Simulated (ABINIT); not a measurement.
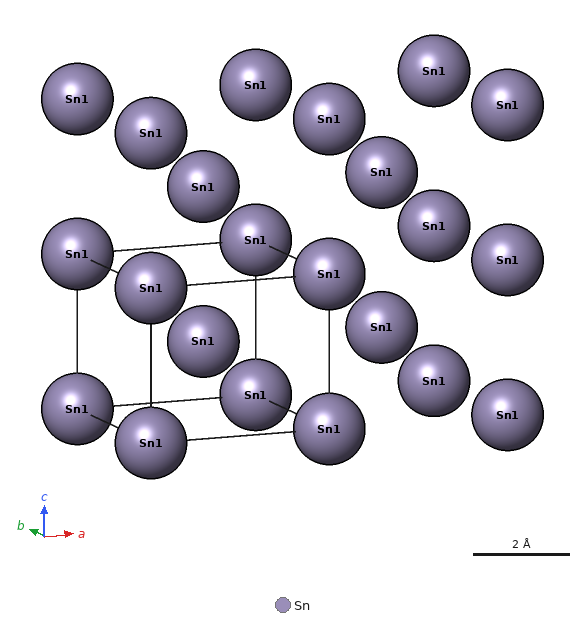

The input geometry (spheres-only view of the cell 2 times as large as that of the calculation, set on its symmetry axes, repeated 2 × 1 × 2, seen slightly off an axis; atoms are numbered from 1 in the order of the input). An atom can appear more than once, as a periodic image.

# Geometry relaxation of Sn

System: Sn (I4/mmm, 1 atom in the cell).
Method: Kohn-Sham DFT of a periodic cell, PBE with D3(BJ), JTH PAW PBE v2.0, no spin polarisation (ABINIT 10.8.3).

The structure derives from a Materials Project entry. The input holds or restrains some coordinates.

**Input file**
```python
import json, os
import numpy as np
from ase.constraints import FixSymmetry
from ase.optimize import LBFGS
from ase.filters import FrechetCellFilter
from ase.units import GPa
from ase.calculators.mixing import SumCalculator
from dftd3.ase import DFTD3
from ase.calculators.abinit import Abinit, AbinitProfile
from ase import Atoms

atoms = Atoms(['Sn'],
              cell=[[-2.029189411, 2.029189411, 1.6607599896], [2.029189411, -2.029189411, 1.6607599896], [2.029189411, 2.029189411, -1.6607599896]],
              scaled_positions=[[0.0, 0.0, 0.0]],
              pbc=True)

profile = AbinitProfile(command='abinit', pp_paths=[os.path.abspath('pseudos')])
params = dict(
    pps='pawxml', xc='PBE',
    chksymtnons=0,
    tolsym=1e-05,
    ecut=598.6505,
    pawecutdg=1197.301,
    pawxcdev=0,
    kptopt=1,
    ngkpt=[10, 10, 10],
    nshiftk=1,
    shiftk=[0.0, 0.0, 0.0],
    ixc=11,
    nband=11,
    occopt=3,
    tsmear=0.05,
    nstep=100,
    tolvrs=1e-09,
    prtwf=0,
    prtden=0,
    ecutsm=0.5,
)

atoms.calc = SumCalculator([Abinit(profile=profile, directory='run', **params), DFTD3(method='pbe', damping='d3bj')])
atoms.set_constraint(FixSymmetry(atoms, symprec=1e-4))
opt = LBFGS(FrechetCellFilter(atoms), trajectory='opt.traj')
converged = opt.run(fmax=0.03, steps=30)
print('converged', converged)
print('cell (A)', np.round(atoms.cell[:], 5).tolist())
energy = atoms.get_potential_energy()
forces = atoms.get_forces()
stress = atoms.get_stress()
print(f'energy {energy:.6f} eV')
print('forces (eV/A)')
print(np.round(forces, 5))
print('stress (GPa, Voigt, tension positive)', np.round(stress / GPa, 4))
json.dump(dict(energy=energy, forces=forces.tolist(), stress=stress.tolist(), cell=atoms.cell.tolist(), frac=atoms.get_scaled_positions(wrap=False).tolist()), open('results.json', 'w'))
```

**File abinit.in**
```
chksymtnons 0
ecut 598.6505 eV
ecutsm 0.5
ixc 11
kptopt 1
natom 1
nband 11
ngkpt
10 10 10
nshiftk 1
nsppol 1
nstep 100
occopt 3
pawecutdg 1197.301 eV
pawxcdev 0
prtden 0
prtwf 0
shiftk
0.0 0.0 0.0
tolsym 1e-05
tolvrs 1e-09
tsmear 0.05 eV
#Definition of the unit cell
acell
1.00000000000000 1.00000000000000 1.00000000000000 Angstrom
rprim
-1.99899999920093 1.99899999920093 1.66326414476121
1.99899999920093 -1.99899999920093 1.66326414476121
1.99899999920093 1.99899999920093 -1.66326414476121
chkprim 0 # Allow non-primitive cells
#Definition of the atom types
ntypat 1
znucl 50
#Enumerate different atomic species
typat
 1
pseudos "./pseudos/Sn.GGA_PBE-JTH.xml"
#Definition of the atoms
xcart
0.00000000000000 0.00000000000000 0.00000000000000
chkexit 1 # abinit.exit file in the running directory terminates after the current SCF
```

Launched with:
```bash
python run.py
```

**Output**
```
Step          Energy          fmax
LBFGS:    0    -1897.331387        0.282539
LBFGS:    1    -1897.333433        0.205009
LBFGS:    2    -1897.335770        0.074310
LBFGS:    3    -1897.335770        0.052591
LBFGS:    4    -1897.335855        0.004607
converged True
cell (A) [[-1.999, 1.999, 1.66326], [1.999, -1.999, 1.66326], [1.999, 1.999, -1.66326]]
energy -1897.335855 eV
forces (eV/A)
[[0. 0. 0.]]
stress (GPa, Voigt, tension positive) [ 0.0278  0.0278 -0.0248  0.      0.     -0.    ]
```

**Trajectory as extended XYZ (Å, eV, eV/Å), 5 frames, from step=0 to step=4**
```
1
Lattice="-2.0292 2.0292 1.6608 2.0292 -2.0292 1.6608 2.0292 2.0292 -1.6608" Properties=species:S:1:pos:R:3:forces:R:3 step=0 energy=-1897.33139
Sn    0.0000    0.0000    0.0000    0.0000   0.0000   0.0000
1
Lattice="-2.0210 2.0210 1.6591 2.0210 -2.0210 1.6591 2.0210 2.0210 -1.6591" Properties=species:S:1:pos:R:3:forces:R:3 step=1 energy=-1897.33343
Sn    0.0000    0.0000    0.0000    0.0000   0.0000   0.0000
1
Lattice="-2.0000 2.0000 1.6569 2.0000 -2.0000 1.6569 2.0000 2.0000 -1.6569" Properties=species:S:1:pos:R:3:forces:R:3 step=2 energy=-1897.33577
Sn    0.0000    0.0000    0.0000    0.0000   0.0000   0.0000
1
Lattice="-2.0002 2.0002 1.6586 2.0002 -2.0002 1.6586 2.0002 2.0002 -1.6586" Properties=species:S:1:pos:R:3:forces:R:3 step=3 energy=-1897.33577
Sn    0.0000    0.0000    0.0000    0.0000   0.0000   0.0000
1
Lattice="-1.9990 1.9990 1.6633 1.9990 -1.9990 1.6633 1.9990 1.9990 -1.6633" Properties=species:S:1:pos:R:3:forces:R:3 step=4 energy=-1897.33586
Sn    0.0000    0.0000    0.0000    0.0000   0.0000   0.0000
```

**Key numbers**

| quantity | value |
| --- | --- |
| outcome | converged under the restraints of the input |
| space group (tolerance 0.01 Å) | I4/mmm (139) |
| electrons treated | 14 |
| free energy | −1897.3357 eV |
| dispersion energy | −0.3936 eV |
| gap on the k-point mesh | none (metallic) |
| pressure | −0.01 GPa |
| final volume | 26.59 Å³ |
| largest force (length of the vector) at the end, held atoms and coordinates included | under 0.001 eV/Å |
| final cell | a = 3.280 Å, b = 3.280 Å, c = 3.280 Å, α = 104.90°, β = 104.90°, γ = 119.06° |
| hardware | 1 thread of Arm Neoverse V1, 24 GiB of memory available, shared host |
| wall time | 2.2 min |
| peak memory | 0.12 GiB |
